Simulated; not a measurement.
Run report: Al₈Sb₈H₄C₂O, geometry relaxation (part 1 of 6)

- system: Al₈Sb₈H₄C₂O (slab, 23 atoms in the cell)
- method: DFT PBE+D3(BJ), scalar-relativistic, plane waves, PAW, no spin polarisation

The structure derives from an entry of the Crystallography Open Database. The input holds or restrains some coordinates. Forces given for the steps count only the free coordinates. It belongs to a series of runs on one base structure; here: 1 MeCHO a cell, inverted, over a hollow Sb-Al-Sb site.

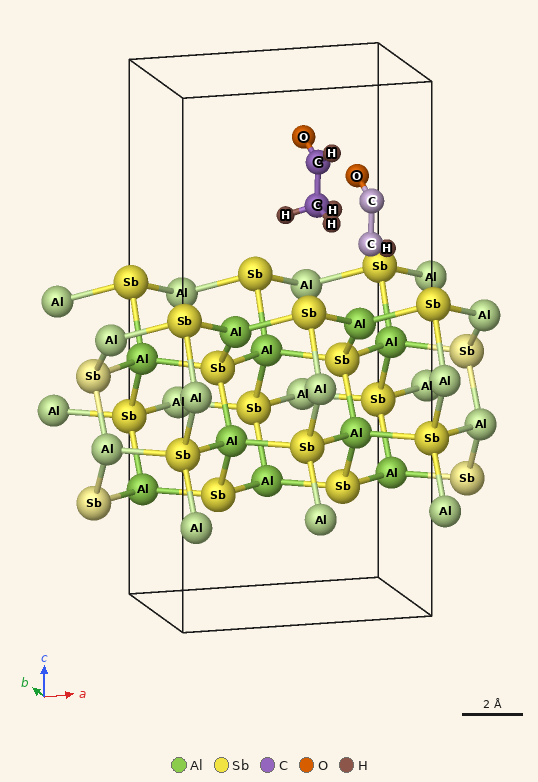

Figure 1. The structure as given in the input (ball-and-stick view of the cell of the calculation, with the vacuum cut short, seen slightly off an axis; neighbours outside the cell are drawn fainter). An atom can appear more than once, as a periodic image.

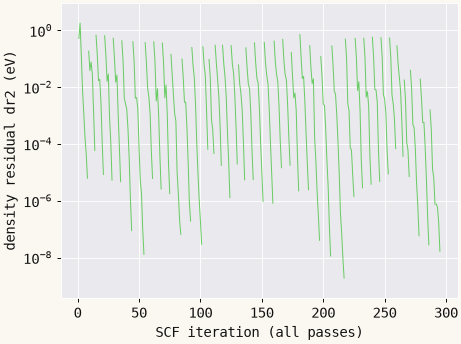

Figure 2. Convergence of the self-consistent field: density residual dr2 against the SCF iteration. The dotted lines part the SCF passes of the relaxation: geometry steps, rejected trials and re-solves on a re-selected basis. The 41 passes take 4 to 11 iterations each, 295 in all.

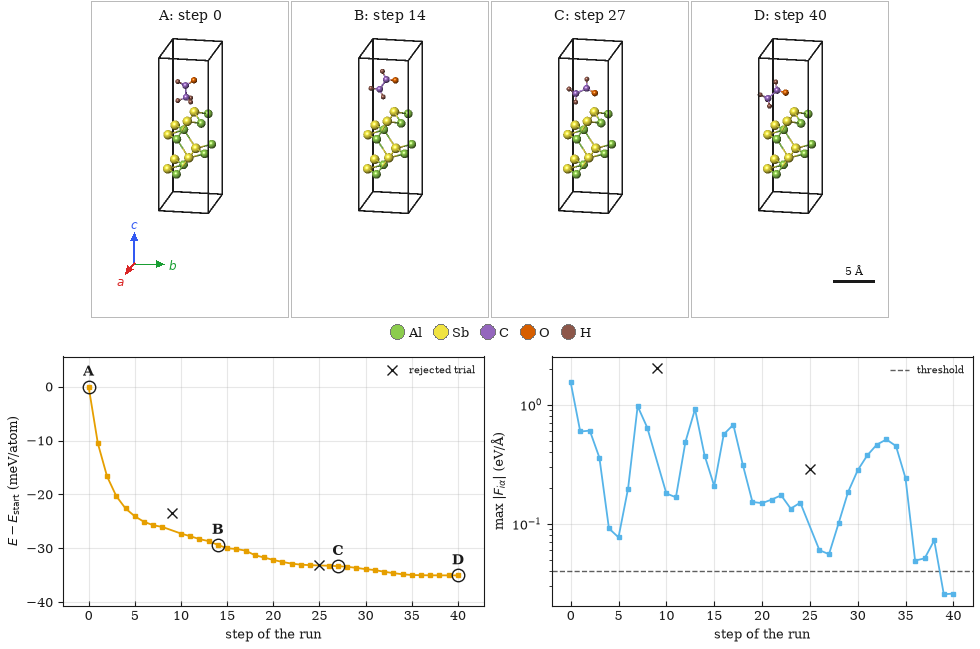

Figure 3. Frames of the restrained relaxation (ball-and-stick view of the cell of the calculation, with the vacuum cut short (origin shifted), seen slightly off an axis) above the curves, on which the letters mark them (the first geometry is step 0 here and step 1 in the log).

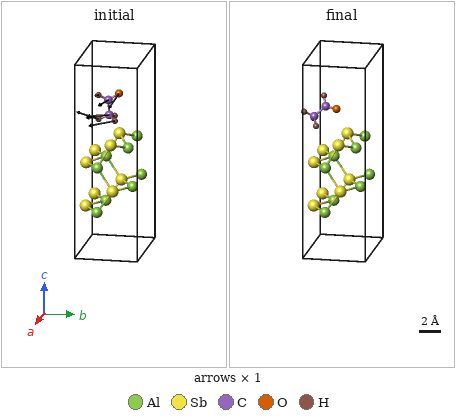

Figure 4. Before (left) and after (right) the restrained relaxation, at one scale (ball-and-stick view of the cell of the calculation, with the vacuum cut short (origin shifted), seen slightly off an axis). The black arrows give the displacements, at true length. After 40 geometry steps the energy has fallen by 35.0 meV per atom. The largest force component goes from 1.5 to 0.026 eV/Å. The line search rejected the trial steps at points 9, 25 (counted from 0) and went back. The atom that moves furthest is H22 (2.89 Å). Largest moves by element: H 2.89 Å, C 2.27 Å, O 1.83 Å, Al 0.04 Å, Sb 0.02 Å. The cell doesn't change. Among the contacts that change: C18–H23 1.085 → 1.120 Å, C17–H20 1.110 → 1.101 Å, C17–C18 1.493 → 1.500 Å, C18–O19 1.220 → 1.215 Å. Among the angles that change: C17–C18–H23 120.1° → 114.8°, C17–C18–O19 120.2° → 125.1°, H20–C17–H22 109.1° → 106.2°. (Atoms are counted from 1 in the order of the input.)

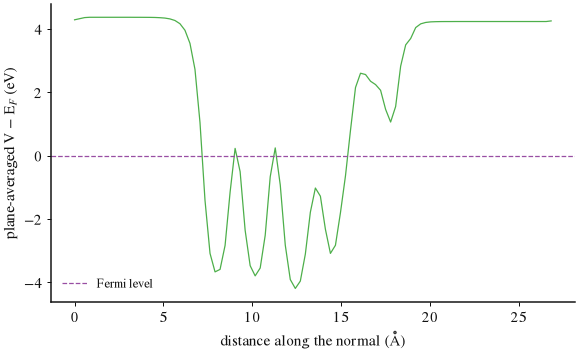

Figure 5. Plane average of the electrostatic potential energy of an electron across the cell, from the Fermi level. The vacuum level lies 4.24 eV above the Fermi level on the upper side and 4.37 eV on the lower.

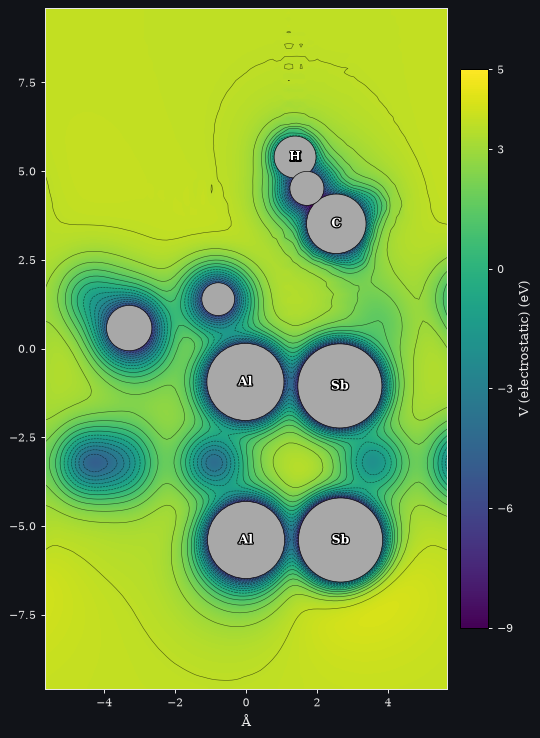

Figure 6. Electrostatic potential energy of an electron on the (110) plane of the calculation cell, a cut from vacuum to vacuum. Grey discs, where drawn, cover atomic cores. Atoms in the plane: Al, Sb, C and H. The fields are those of the smooth PAW valence density.

These pictures come from the run below.

### Input
```yaml
crystal:
  lattice:
    - [8.6961437644, 0.0, 0.0]
    - [0.0, 6.149102226, 0.0]
    - [0.0, 0.0, 27.1075078233]
  atoms:
    - { symbol: Al, position: [0.5, 0.75, 0.2951211912] }
    - { symbol: Al, position: [0.0, 0.75, 0.2951211912] }
    - { symbol: Sb, position: [0.25, 0.5, 0.2951211912] }
    - { symbol: Sb, position: [0.75, 0.5, 0.2951211912] }
    - { symbol: Al, position: [0.75, 0.25, 0.3753217008] }
    - { symbol: Al, position: [0.25, 0.25, 0.3753217008] }
    - { symbol: Sb, position: [0.5, 0.0, 0.3753217008] }
    - { symbol: Sb, position: [0.0, 0.0, 0.3753217008] }
    - { symbol: Al, position: [0.0, 0.7578550964, 0.4596886204] }
    - { symbol: Al, position: [0.5, 0.7578550964, 0.4596886204] }
    - { symbol: Sb, position: [0.75, 0.5085131296, 0.4550138831] }
    - { symbol: Sb, position: [0.25, 0.5085131296, 0.4550138831] }
    - { symbol: Al, position: [0.25, 0.1792697763, 0.5166273702] }
    - { symbol: Al, position: [0.75, 0.1792697763, 0.5166273702] }
    - { symbol: Sb, position: [0.0, -0.0306283105, 0.5460061391] }
    - { symbol: Sb, position: [0.5, -0.0306283105, 0.5460061391] }
    - { symbol: C, position: [0.7266159416, 0.869230998, 0.6330041773] }
    - { symbol: C, position: [0.7283384071, 0.8571964074, 0.6880147673] }
    - { symbol: O, position: [0.7049857165, 1.0201793213, 0.7125799175] }
    - { symbol: H, position: [0.75, 0.7060043851, 0.6172041265] }
    - { symbol: H, position: [0.8164233213, 0.9843540715, 0.6201516494] }
    - { symbol: H, position: [0.6121905014, 0.9258246163, 0.6201516494] }
    - { symbol: H, position: [0.7503716383, 0.7034151904, 0.7063344153] }
basis:
  ecutwfc: 420
kpoints:
  mp_grid: { grid: [2, 3, 1] }
hamiltonian:
  xc: pbe
  dispersion: d3bj
scf:
  occupations: { method: gaussian, width: 0.05 }
output:
  forces: true
  eigenvalues: true
  write_density: true
  write_potential: true
  elf: true
  volumetric_format: npy
relax:
  adjacent_minimum: "off"
  f_tol: 0.04
  max_steps: 100
  constraints: [{ sites: [0, 1, 2, 3, 4, 5, 6, 7] }]
efield:
  axis: 3
  dipole_correction: true
  ramp_width: 0.04
```

Launch command:
```bash
dft run input.yaml --threads 4 --pin off --max-ram 10240MiB --backend cpu --events-out ev --progress --plain --runs-dir out
```

### The program's output
```
Engine: dft, aarch64-unknown-linux-gnu
Pseudopotentials: kind: paw
Pseudopotential: Al, paw, valence charge 3, recommended cutoff 420 eV (normal), Al.paw
Pseudopotential: Sb, paw, valence charge 15, recommended cutoff 420 eV (normal), Sb.paw
Pseudopotential: C, paw, valence charge 4, recommended cutoff 420 eV (normal), C.paw
Pseudopotential: O, paw, valence charge 6, recommended cutoff 420 eV (normal), O.paw
Pseudopotential: H, paw, valence charge 1, recommended cutoff 420 eV (normal), H.paw
Functional definition: PBE
  parameter kappa = 0.804
  parameter beta = 0.06672455060314922
  exchange = pbe_x(kappa = kappa, mu = beta*pi^2/3)
  correlation = pbe_c(beta = beta)
Crystal: 23 atoms, lattice volume = 1449.533 Å³
Basis set: ecut = 420 eV, 28339 PW (Γ), exchange–correlation on 120×90×384 points (8 copies of the dense FFT grid, shifted against one another)
Bands: 104, of which v1, the nominal top of the filled ones, is band 81 counted from 1 (80 counted from 0)
Symmetry: 1 space group operations
Space group: P1 (ITA 1), of the structure as read, at distance tolerance 1.1e-4 Å
k-points: 4 of 6 (time reversal used)
Non-local potential: Al, projectors of the file, l = 0: 2, l = 1: 2, l = 2: 1
Non-local potential: Sb, projectors of the file, l = 0: 2, l = 1: 2, l = 2: 2, l = 3: 2
Non-local potential: C, projectors of the file, l = 0: 2, l = 1: 2, l = 2: 1
Non-local potential: O, projectors of the file, l = 0: 2, l = 1: 2, l = 2: 1
Non-local potential: H, projectors of the file, l = 0: 2, l = 1: 1
PAW form: soft (Blöchl's): semilocal exchange-correlation on the pseudo side does not see the compensation charge
PAW one-centre angular grid: Al, 110 points (default); XC on 64 Gauss nodes
PAW one-centre angular grid: Sb, 590 points (default); XC on 64 Gauss nodes
PAW one-centre angular grid: C, 110 points (default); XC on 64 Gauss nodes
PAW one-centre angular grid: O, 110 points (default); XC on 64 Gauss nodes
PAW one-centre angular grid: H, 110 points (default); XC on 64 Gauss nodes
Initial density: superposition of atomic densities (neutral atoms: chi_scale 0, normalization atom), corrected by the library's trained network
Initial wavefunctions: pseudopotential atomic-orbital guess
Functional: x = pbe(κ = 0.804, μ = 0.2195149727645171), c = pbe(β = 0.06672455060314922)
SCF iter   1: F=—  HF=-57309.403812 eV  |F-HF|=—  |Δ(HF+E_count)|=         —  Δρ=2.85e-3  dr2=5.21e-1  ethr=1.77e-3  p=-0.108 e·Å  D=-1.35e-2 V/Å  ΔV_dip=0.36 eV  dr2_dipole=1.89e-1  V_vac-E_F(+/−)=4.96/4.60 eV  ⟨swp⟩=8.5  Hψ=1919  notcnv=0  defer=21
efield: sawtooth ramp at fractional position 0.9839 (placed from the atoms, in the widest stretch of the axis that holds none; the zero of the levels goes with the place), width 0.0400; the density the first Hamiltonian is built on has a dipole p = -0.108 e·Å; the dipole correction subtracts the counter field D = -1.35e-2 V/Å, which shifts the + side's vacuum level by +0.36 eV against the − side's; the planar-averaged density in the ramp window peaks in size at 1.1e-5 e/Å³
preconditioner: auto → Resta (q_TF=auto, 1.894 Å⁻¹)  ε∞=2.3  [insulator: Δε(μ)=0.713 eV  Ē_g=7.463 eV  σ=0.050 eV  W_gap=1.00  n_scr=166 (ndim 8)  ℏωp=8.6 eV  f_vac=0.580  D(μ)=0.00/eV (n_scr^D=0)  ε∞_Penn≈2.3  vacuum switching on, ρ_ref=4.0e-3 e/Å³]
SCF iter   2: F=—  HF=-57309.492111 eV  |F-HF|=—  |Δ(HF+E_count)|=   8.83e-2  Δρ=2.91e-3  dr2=1.79e0  ethr=3.22e-4  p=-0.535 e·Å  D=-6.68e-2 V/Å  ΔV_dip=1.81 eV  dr2_dipole=8.14e-1  V_vac-E_F(+/−)=5.98/4.17 eV  ⟨swp⟩=3.0  Hψ=676  notcnv=0  defer=76  recentre
SCF iter   3: F=—  HF=-57309.337097 eV  |F-HF|=—  |Δ(HF+E_count)|=   1.55e-1  Δρ=1.46e-3  dr2=1.35e-1  ethr=3.22e-4  p=-0.204 e·Å  D=-2.54e-2 V/Å  ΔV_dip=0.69 eV  dr2_dipole=4.87e-2  V_vac-E_F(+/−)=5.19/4.50 eV  ⟨swp⟩=3.0  Hψ=618  notcnv=0  defer=65
SCF iter   4: F=—  HF=-57309.322883 eV  |F-HF|=—  |Δ(HF+E_count)|=   1.42e-2  Δρ=5.28e-4  dr2=7.70e-3  ethr=8.33e-5  p=-0.297 e·Å  D=-3.71e-2 V/Å  ΔV_dip=1.00 eV  dr2_dipole=1.95e-4  V_vac-E_F(+/−)=5.39/4.39 eV  ⟨swp⟩=1.8  Hψ=484  notcnv=0  defer=74
SCF iter   5: F=—  HF=-57309.324243 eV  |F-HF|=—  |Δ(HF+E_count)|=   1.36e-3  Δρ=2.01e-4  dr2=1.22e-3  ethr=4.75e-6  p=-0.307 e·Å  D=-3.84e-2 V/Å  ΔV_dip=1.04 eV  dr2_dipole=2.05e-4  V_vac-E_F(+/−)=5.42/4.38 eV  ⟨swp⟩=2.0  Hψ=500  notcnv=0  defer=74
SCF iter   6: F=—  HF=-57309.324414 eV  |F-HF|=—  |Δ(HF+E_count)|=   1.71e-4  Δρ=8.61e-5  dr2=1.74e-4  ethr=7.55e-7  p=-0.303 e·Å  D=-3.78e-2 V/Å  ΔV_dip=1.02 eV  dr2_dipole=6.22e-6  V_vac-E_F(+/−)=5.40/4.38 eV  ⟨swp⟩=2.0  Hψ=452  notcnv=0  defer=74
SCF iter   7: F=—  HF=-57309.324487 eV  |F-HF|=—  |Δ(HF+E_count)|=   7.28e-5  Δρ=4.63e-5  dr2=4.43e-5  ethr=1.07e-7  p=-0.303 e·Å  D=-3.78e-2 V/Å  ΔV_dip=1.02 eV  dr2_dipole=3.21e-6  V_vac-E_F(+/−)=5.40/4.38 eV  ⟨swp⟩=2.0  Hψ=504  notcnv=0  defer=74
SCF iter   8: F=-57309.324496 eV  HF=-57309.324493 eV  |F-HF|=3.03e-6  |Δ(HF+E_count)|=   6.06e-6  Δρ=1.86e-5  dr2=6.21e-6  ethr=2.47e-8  p=-0.303 e·Å  D=-3.78e-2 V/Å  ΔV_dip=1.03 eV  dr2_dipole=2.61e-13  V_vac-E_F(+/−)=5.40/4.37 eV  ⟨swp⟩=26.0  Hψ=4936  notcnv=0
SCF 1 converged in 8 iterations: F = -57309.324496 eV  dr2 = 6.21e-6
  greatest PAW one-centre occupation: 0.996 electrons in one spin orbital (limit 2), on the Sb atom at site 15 (counted from 0), in its partial waves of l = 2
relax step   1: F+E_penalty+E_count = -57309.32449565 eV  Δ(F+E_penalty+E_count) = +0.000e0 eV  max|allowed force component| = 1.546e0 eV/Å  Δτ_max = 0.0000 Å  (8 SCF iters, dr2 threshold 4.00e-5 eV, accepted)
Initial density: handed on by an earlier stage of this run
Initial wavefunctions: those handed on with the density
iter 1 solved again at ethr=1.09e-4 eV; its pass at ethr=3.10e-3 eV (dr2=1.76e-1 eV) is discarded
SCF iter   1: F=—  HF=-57309.599375 eV  |F-HF|=—  |Δ(HF+E_count)|=         —  Δρ=4.99e-3  dr2=1.85e-1  ethr=1.09e-4  p=-0.303 e·Å  D=-3.78e-2 V/Å  ΔV_dip=1.03 eV  dr2_dipole=7.62e-4  V_vac-E_F(+/−)=5.40/4.38 eV  ⟨swp⟩=2.0  Hψ=1438  notcnv=0  defer=75
efield: sawtooth ramp at fractional position 0.9839 (handed on by an earlier solve), width 0.0400; the density the first Hamiltonian is built on has a dipole p = -0.303 e·Å; the dipole correction subtracts the counter field D = -3.78e-2 V/Å, which shifts the + side's vacuum level by +1.03 eV against the − side's; the planar-averaged density in the ramp window peaks in size at 7.8e-7 e/Å³
preconditioner: auto → Resta (q_TF=auto, 1.894 Å⁻¹)  ε∞=2.3  [insulator: Δε(μ)=0.683 eV  Ē_g=7.435 eV  σ=0.050 eV  W_gap=1.00  n_scr=166 (ndim 8)  ℏωp=8.6 eV  f_vac=0.584  D(μ)=0.00/eV (n_scr^D=0)  ε∞_Penn≈2.3  vacuum switching on, ρ_ref=4.0e-3 e/Å³]
SCF iter   2: F=—  HF=-57309.568936 eV  |F-HF|=—  |Δ(HF+E_count)|=   3.04e-2  Δρ=2.38e-3  dr2=3.82e-2  ethr=1.09e-4  p=-0.337 e·Å  D=-4.20e-2 V/Å  ΔV_dip=1.14 eV  dr2_dipole=1.35e-3  V_vac-E_F(+/−)=5.49/4.35 eV  ⟨swp⟩=2.2  Hψ=519  notcnv=0  defer=75
SCF iter   3: F=—  HF=-57309.574241 eV  |F-HF|=—  |Δ(HF+E_count)|=   5.31e-3  Δρ=8.02e-4  dr2=7.72e-2  ethr=2.36e-5  p=-0.289 e·Å  D=-3.61e-2 V/Å  ΔV_dip=0.98 eV  dr2_dipole=2.80e-2  V_vac-E_F(+/−)=5.39/4.42 eV  ⟨swp⟩=2.0  Hψ=518  notcnv=0  defer=75
SCF iter   4: F=—  HF=-57309.569462 eV  |F-HF|=—  |Δ(HF+E_count)|=   4.78e-3  Δρ=4.17e-4  dr2=2.73e-2  ethr=2.36e-5  p=-0.368 e·Å  D=-4.60e-2 V/Å  ΔV_dip=1.25 eV  dr2_dipole=1.18e-2  V_vac-E_F(+/−)=5.59/4.34 eV  ⟨swp⟩=2.0  Hψ=473  notcnv=0  defer=75
SCF iter   5: F=—  HF=-57309.566734 eV  |F-HF|=—  |Δ(HF+E_count)|=   2.73e-3  Δρ=1.50e-4  dr2=1.34e-3  ethr=1.68e-5  p=-0.340 e·Å  D=-4.24e-2 V/Å  ΔV_dip=1.15 eV  dr2_dipole=4.72e-4  V_vac-E_F(+/−)=5.51/4.36 eV  ⟨swp⟩=1.5  Hψ=441  notcnv=0  defer=75
SCF iter   6: F=-57309.566623 eV  HF=-57309.566655 eV  |F-HF|=3.11e-5  |Δ(HF+E_count)|=   7.95e-5  Δρ=4.91e-5  dr2=5.89e-5  ethr=6.17e-8  p=-0.333 e·Å  D=-4.16e-2 V/Å  ΔV_dip=1.13 eV  dr2_dipole=8.94e-6  V_vac-E_F(+/−)=5.49/4.37 eV  ⟨swp⟩=23.0  Hψ=4839  notcnv=0
SCF 2 converged in 6 iterations: F = -57309.566623 eV  dr2 = 5.89e-5
  greatest PAW one-centre occupation: 0.995 electrons in one spin orbital (limit 2), on the Sb atom at site 15 (counted from 0), in its partial waves of l = 2
relax step   2: F+E_penalty+E_count = -57309.56662342 eV  Δ(F+E_penalty+E_count) = -2.421e-1 eV  max|allowed force component| = 5.968e-1 eV/Å  Δτ_max = 0.1991 Å  (6 SCF iters, dr2 threshold 1.00e-4 eV, accepted)
[... from here on the SCF iterations and repeated set-up lines of each step are left out, up to the last step ...]
SCF 3 converged in 7 iterations: F = -57309.707773 eV  dr2 = 8.45e-6
relax step   3: F+E_penalty+E_count = -57309.70777319 eV  Δ(F+E_penalty+E_count) = -1.411e-1 eV  max|allowed force component| = 6.064e-1 eV/Å  Δτ_max = 0.1946 Å  (7 SCF iters, dr2 threshold 2.23e-5 eV, accepted)
SCF 4 converged in 7 iterations: F = -57309.791828 eV  dr2 = 5.31e-6
relax step   4: F+E_penalty+E_count = -57309.79182830 eV  Δ(F+E_penalty+E_count) = -8.406e-2 eV  max|allowed force component| = 3.607e-1 eV/Å  Δτ_max = 0.2000 Å  (7 SCF iters, dr2 threshold 5.48e-5 eV, accepted)
SCF 5 converged in 7 iterations: F = -57309.844302 eV  dr2 = 4.68e-6
relax step   5: F+E_penalty+E_count = -57309.84430250 eV  Δ(F+E_penalty+E_count) = -5.247e-2 eV  max|allowed force component| = 9.162e-2 eV/Å  Δτ_max = 0.2000 Å  (7 SCF iters, dr2 threshold 4.60e-5 eV, accepted)
SCF 6 converged in 9 iterations: F = -57309.877592 eV  dr2 = 8.87e-8
relax step   6: F+E_penalty+E_count = -57309.87759196 eV  Δ(F+E_penalty+E_count) = -3.329e-2 eV  max|allowed force component| = 7.706e-2 eV/Å  Δτ_max = 0.2000 Å  (9 SCF iters, accepted)
SCF 7 converged in 10 iterations: F = -57309.901246 eV  dr2 = 1.29e-8
relax step   7: F+E_penalty+E_count = -57309.90124648 eV  Δ(F+E_penalty+E_count) = -2.365e-2 eV  max|allowed force component| = 1.979e-1 eV/Å  Δτ_max = 0.1995 Å  (10 SCF iters, accepted)
SCF 8 converged in 7 iterations: F = -57309.915695 eV  dr2 = 6.10e-6
relax step   8: F+E_penalty+E_count = -57309.91569514 eV  Δ(F+E_penalty+E_count) = -1.445e-2 eV  max|allowed force component| = 9.727e-1 eV/Å  Δτ_max = 0.1950 Å  (7 SCF iters, dr2 threshold 2.77e-5 eV, accepted)
SCF 9 converged in 7 iterations: F = -57309.923297 eV  dr2 = 2.59e-6
relax step   9: F+E_penalty+E_count = -57309.92329683 eV  Δ(F+E_penalty+E_count) = -7.602e-3 eV  max|allowed force component| = 6.445e-1 eV/Å  Δτ_max = 0.1946 Å  (7 SCF iters, dr2 threshold 1.00e-4 eV, accepted)
SCF 10 converged in 7 iterations: F = -57309.861790 eV  dr2 = 1.78e-6
relax step  10: F+E_penalty+E_count = -57309.86179032 eV  Δ(F+E_penalty+E_count) = +6.151e-2 eV  max|allowed force component| = 2.044e0 eV/Å  Δτ_max = 0.1940 Å  (7 SCF iters, dr2 threshold 1.00e-4 eV, rejected (line search))
SCF 11 converged in 9 iterations: F = -57309.951278 eV  dr2 = 6.56e-8
relax step  11: F+E_penalty+E_count = -57309.95127757 eV  Δ(F+E_penalty+E_count) = -2.798e-2 eV  max|allowed force component| = 1.802e-1 eV/Å  Δτ_max = 0.0970 Å  (9 SCF iters, accepted)
SCF 12 converged in 8 iterations: F = -57309.962598 eV  dr2 = 1.91e-7
relax step  12: F+E_penalty+E_count = -57309.96259803 eV  Δ(F+E_penalty+E_count) = -1.132e-2 eV  max|allowed force component| = 1.672e-1 eV/Å  Δτ_max = 0.0995 Å  (8 SCF iters, dr2 threshold 2.54e-6 eV, accepted)
SCF 13 converged in 9 iterations: F = -57309.974930 eV  dr2 = 2.95e-8
relax step  13: F+E_penalty+E_count = -57309.97493019 eV  Δ(F+E_penalty+E_count) = -1.233e-2 eV  max|allowed force component| = 4.896e-1 eV/Å  Δτ_max = 0.1487 Å  (9 SCF iters, dr2 threshold 2.18e-6 eV, accepted)
SCF 14 converged in 5 iterations: F = -57309.983599 eV  dr2 = 6.52e-5
```

Time and hardware: the PBE+D3(BJ) relaxation behind this (23 atoms in its input) took 16 min on 4 threads of Arm Neoverse V2, with a peak memory of 2.6 GiB. The host was shared, so the time is rough. The program was a development build.
